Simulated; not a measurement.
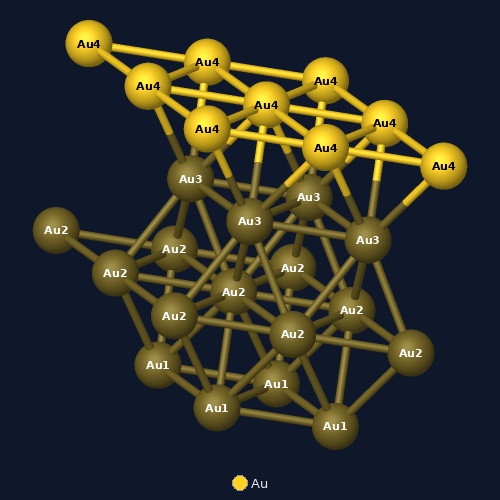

The system is Si on an Au(001) slab cut from the P6_3/mmc phase, its upper half relaxed before the scan (4 atoms of substrate and one adsorbate in a 1 × 1 cell); the picture shows it without the atoms that are moved over the map. Si is moved over the surface cell; relaxed at each place: the height of the adsorbate's atoms; substrate rigid; the origin of the map has the adsorbate above Au4. Places are given modulo a cell vector. The map is drawn in real space over the plane of the surface. Grid: 6 × 6 points; 10 points were computed and 26 follow by symmetry. Energies are in meV, from the lowest grid point. With one adsorbate in each 1 × 1 cell, its nearest image is 2.9 Å away, so neighbouring adsorbates interact. The calculation used an electronic-structure code, DFT PBE, scalar-relativistic, plane waves, PAW. Settings: cutoff 420 eV, k-mesh 9×9×1, gaussian smearing 0.1 eV, no spin polarisation.

Range: position of Si5 along the first surface vector from 0.000 to 0.833; position of Si5 along the second surface vector from 0.000 to 0.833.

### What will the energy surface look like?

The lowest grid point is at a threefold hollow, (2/6, 4/6) of the cell vectors. There are further wells near a threefold hollow over a second-layer Au atom, (4/6, 2/6) of the cell vectors (10 meV above the lowest at that grid point); the top site over a surface Au atom, (0/6, 0/6) of the cell vectors (31 meV above the lowest at that grid point). The highest grid point, (2/6, 1/6) of the cell vectors [nearest 1 Au at 2.48 Å], lies 65 meV above the lowest. On the interpolated surface the easiest way out of the lowest well to the well at a threefold hollow over a second-layer Au atom, (4/6, 2/6) of the cell vectors passes a barrier of about 33 meV. At the lowest point the adsorbate has 3 Au at 2.70 Å as nearest neighbours, at the highest 1 Au at 2.48 Å. Its relaxed height above the top atom is 2.11 Å at the lowest and 2.33 Å at the highest point.

| second ↓, first → | 0/6 | 1/6 | 2/6 | 3/6 | 4/6 | 5/6 |
| --- | --- | --- | --- | --- | --- | --- |
| 5/6 | 49 | 65 | 36 | 36 | 65 | 49 |
| 4/6 | 62 | 36 | 0 | 36 | 62 | 65 |
| 3/6 | 33 | 36 | 36 | 33 | 40 | 40 |
| 2/6 | 62 | 65 | 62 | 40 | 10 | 40 |
| 1/6 | 49 | 49 | 65 | 40 | 40 | 65 |
| 0/6 | 31 | 49 | 62 | 33 | 62 | 49 |

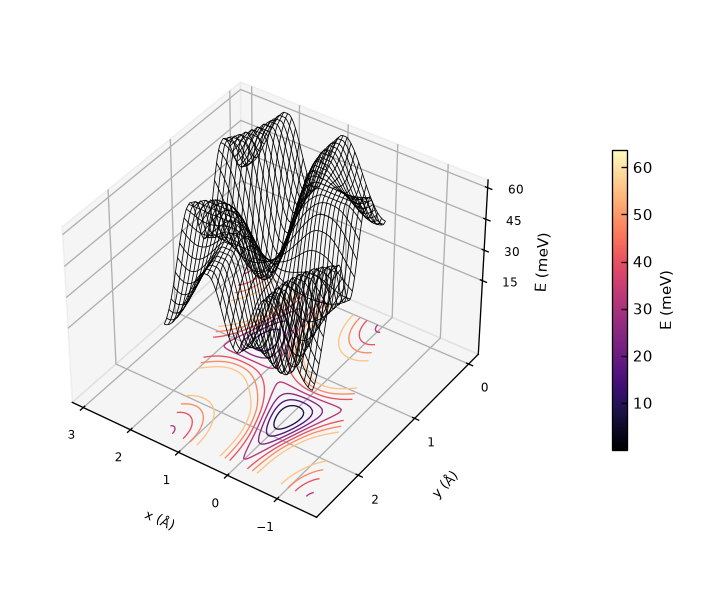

In the figure: a relief with its contours projected below, the highest walls cut off. Between grid points the surface is interpolated.

Each point was launched as `dft run input.yaml --threads 1 --pin off --max-ram 3072MiB --backend cpu --events-out ev --progress --plain --runs-dir out`. Time for the 10 points that were run: 11 min on 1 thread of Arm Neoverse V1 (shared host).
